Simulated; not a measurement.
## A series of single points on TiO2

System: TiO2 (P2₁/c, 6 atoms in the cell).
Method: DFT PBEsol, scalar-relativistic, plane waves, PAW, no spin polarisation.

The 7 runs differ only in the geometry, by a strain of the cell at fixed fractional positions. Against run 4, the strain is εyy = −0.01 η, εyz = η and εzz = −0.01 η. The structure derives from an entry of the Crystallography Open Database.

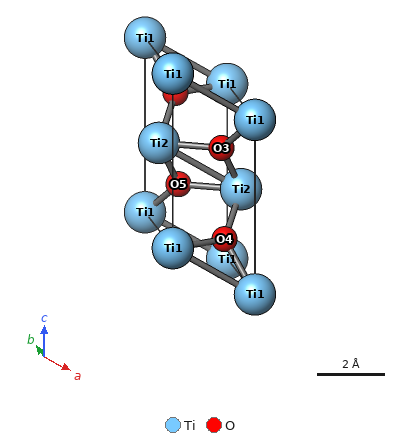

Figure 1. The structure of run 4 (ball-and-stick view of the cell of the calculation, set on other vectors, seen slightly off an axis; atoms are numbered from 1 in the order of the input).

### Input of run 4
```yaml
crystal:
  lattice:
    - [4.5912476203, 0.0, 0.0]
    - [0.0, 4.5912476203, 0.0573905953]
    - [0.0, 0.0367374252, 2.9389940195]
  atoms:
    - { symbol: Ti, position: [0.0, 0.0, 0.0] }
    - { symbol: Ti, position: [0.5, 0.5, 0.5] }
    - { symbol: O, position: [0.304438744, 0.304438744, 0.0] }
    - { symbol: O, position: [0.195561256, 0.804438744, 0.5] }
    - { symbol: O, position: [0.695561256, 0.695561256, 0.0] }
    - { symbol: O, position: [0.804438744, 0.195561256, 0.5] }
basis:
  ecutwfc: 420
kpoints:
  mp_grid: { grid: [6, 6, 10] }
hamiltonian:
  xc: pbesol
scf:
  occupations: { method: gaussian, width: 0.05 }
output:
  forces: true
  stress: true
  eigenvalues: true
```

Command:
```bash
dft run input.yaml --threads 1 --pin off --max-ram 2560MiB --backend cpu --events-out ev --progress --plain --runs-dir out
```

Run 6 differs from it as follows:
```diff
-    - [0.0, 4.5912476203, 0.0573905953]
-    - [0.0, 0.0367374252, 2.9389940195]
+    - [0.0, 4.5912476203, 0.1721717858]
+    - [0.0, 0.1102122757, 2.9389940195]
```

### Results, with one run withheld

| run | strain parameter η (%) | free energy per atom, from the lowest run given (meV) | pressure (GPa) | gap on the mesh (eV) |
| --- | --- | --- | --- | --- |
| 1 | −6.2510 | 46.68 | 2.31 | 1.82 |
| 2 | −3.7506 | 11.06 | 0.57 | 1.85 |
| 3 | −0.6251 | 0.00 | 0.03 | 1.87 |
| 4 | 0.0000 | 2.21 | 0.14 | 1.87 |
| 5 | 0.6251 | 5.89 | 0.32 | 1.86 |
| 6 | 2.5004 | ? | ? | ? |
| 7 | 3.1255 | 35.49 | 1.77 | 1.82 |

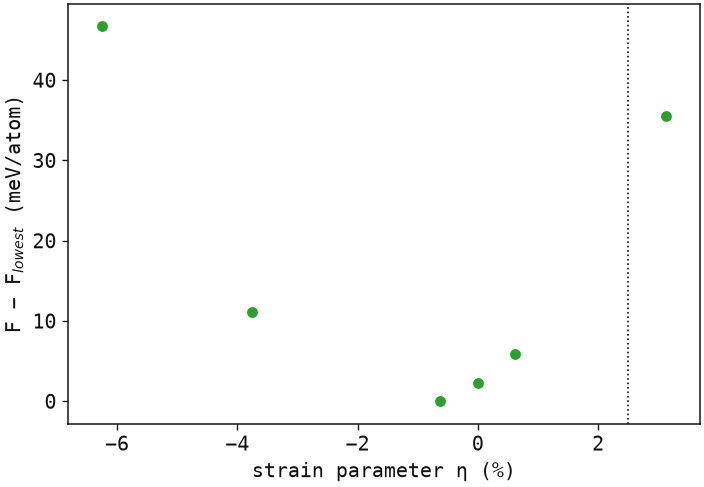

Figure 2. Free energy per atom of the runs given; the dotted line marks run 6.

Estimate the energy of run 6 from the others.

A cubic polynomial in the coordinate, fitted to the 6 runs given, misses them by at most 0.02 meV per atom. With x = η + 1.1460, it reads F = −0.7451 + 0.40537 x + 1.8946 x² − 0.0008766 x³ (meV per atom). At run 6 it gives 25.88 meV per atom, and the run itself gives 25.84. The fit has its minimum at η = −1.2530 %. The gap on the mesh lies between 1.82 eV (run 1) and 1.87 eV (run 4); run 6 has 1.83 eV. These are gaps of this functional on this mesh, which can miss the band edges; they aren't the measured gap.

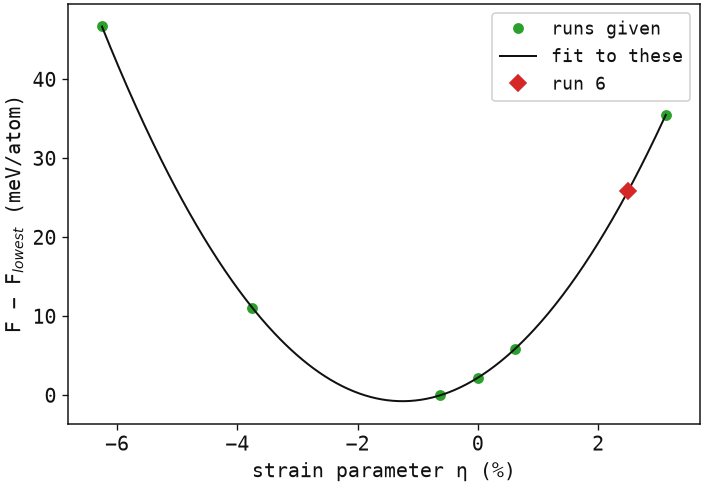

Figure 3. The fit and the withheld run.

### Output, shortened to warnings, some set-up lines, iterations and results (run 6)
```
Basis set: ecut = 420 eV, 1195 PW (Γ), exchange–correlation on 64×64×40 points (8 copies of the dense FFT grid, shifted against one another)
Symmetry: 4 space group operations
k-points: 128 of 360
Initial density: superposition of atomic densities (neutral atoms: chi_scale 0, normalization atom), corrected by the library's trained network
[...]
SCF iter   1: F=—  HF=-7199.489512 eV  |F-HF|=—  |Δ(HF+E_count)|=         —  Δρ=1.93e-2  dr2=1.92e-1  ethr=1.77e-3  ⟨swp⟩=5.0  Hψ=15379  notcnv=0
SCF iter   2: F=—  HF=-7199.510897 eV  |F-HF|=—  |Δ(HF+E_count)|=   2.14e-2  Δρ=2.32e-2  dr2=3.29e-1  ethr=4.00e-4  ⟨swp⟩=2.1  Hψ=7489  notcnv=0  defer=187
SCF iter   3: F=—  HF=-7199.449277 eV  |F-HF|=—  |Δ(HF+E_count)|=   6.16e-2  Δρ=3.75e-3  dr2=7.88e-3  ethr=4.00e-4  ⟨swp⟩=2.0  Hψ=5768  notcnv=0  defer=187
SCF iter   4: F=—  HF=-7199.448001 eV  |F-HF|=—  |Δ(HF+E_count)|=   1.28e-3  Δρ=6.42e-4  dr2=1.83e-4  ethr=1.64e-5  ⟨swp⟩=2.2  Hψ=7020  notcnv=0  defer=59
SCF iter   5: F=—  HF=-7199.448070 eV  |F-HF|=—  |Δ(HF+E_count)|=   6.93e-5  Δρ=5.50e-4  dr2=2.13e-4  ethr=3.81e-7  ⟨swp⟩=2.0  Hψ=6678  notcnv=0  defer=59
SCF iter   6: F=—  HF=-7199.448025 eV  |F-HF|=—  |Δ(HF+E_count)|=   4.47e-5  Δρ=4.84e-5  dr2=1.39e-6  ethr=3.81e-7  ⟨swp⟩=2.1  Hψ=5192  notcnv=0  defer=59
SCF iter   7: F=—  HF=-7199.447871 eV  |F-HF|=—  |Δ(HF+E_count)|=   1.54e-4  Δρ=2.83e-6  dr2=1.45e-9  ethr=2.08e-10  ⟨swp⟩=5.3  Hψ=17673  notcnv=0
SCF iter   8: F=-7199.447871 eV  HF=-7199.447871 eV  |F-HF|=1.27e-11  |Δ(HF+E_count)|=  1.82e-11  Δρ=4.60e-7  dr2=3.98e-11  ethr=3.03e-12  ⟨swp⟩=1.1  Hψ=9957  notcnv=0
SCF 1 converged in 8 iterations: F = -7199.447871 eV  dr2 = 3.98e-11
SCF converged after 8 iterations
Free energy (F): -7199.447871 eV
Harris-Foulkes:  -7199.447871 eV  (|F-HF|=1.27e-11)
Internal energy: -7199.447871 eV  (E = F + TS)
E sigma→0 (E₀):  -7199.447871 eV
Fermi energy:    10.057352 eV
--- Per-component energies (eV) ---
  E_band       = -387.497538
  E_kinetic    = 1245.029517
  E_local      = -3071.979285  (includes V_loc(G=0)·N_el)
  E_nonlocal   = 200.334455
  E_hartree    = 1167.127082
  E_xc         = -487.209643
  E_vxc        = -620.207057  (∫ρ·V_xc dr)
  E_paw        = -2648.865335  (= ΣΔE_a)
  E_vpaw       = -474.939453  (= ΣTr[D̂ρ^β])
  E_aug_tail   = 0.010135  (compensation charges beyond the density's cutoff)
  E_ewald      = -3604.314718
  E_core_change = 0.419920  (= ΣΔE_core)
  E_smearing   = -0.000000  (= −TS)
  E_closure    = -0.000000  (closes the sum)
  Σ components = -7199.447871   (vs F -7199.447871, Δ=0.00e0)
--- Forces (eV/Å), atoms counted from 1 ---
  atom   1  Ti     0.00000000     0.00000000     0.00000000
  atom   2  Ti     0.00000000     0.00000000     0.00000000
  atom   3  O     -0.06888240    -0.07228260     0.41907322
  atom   4  O      0.06888240    -0.07228260     0.41907322
  atom   5  O      0.06888240     0.07228260    -0.41907322
  atom   6  O     -0.06888240     0.07228260    -0.41907322
  max |Σ_I F_I| component: 1.39e-17 eV/Å
--- Stress (GPa, compression-positive) ---
        0.958824       0.000000       0.000000
        0.000000       1.289019     -10.988323
        0.000000     -10.988323       1.636641
  P = ⅓ Tr σ = 1.2948 GPa (12.948 kbar)
```

Cost: 7 timed runs behind this (PBEsol single point; inputs of 6 atoms) took 8.3 to 11 s of wall time each (median 9.9 s), on one thread of Intel Xeon Platinum 8488C (Sapphire Rapids). The hosts were shared, and the program was a development build.
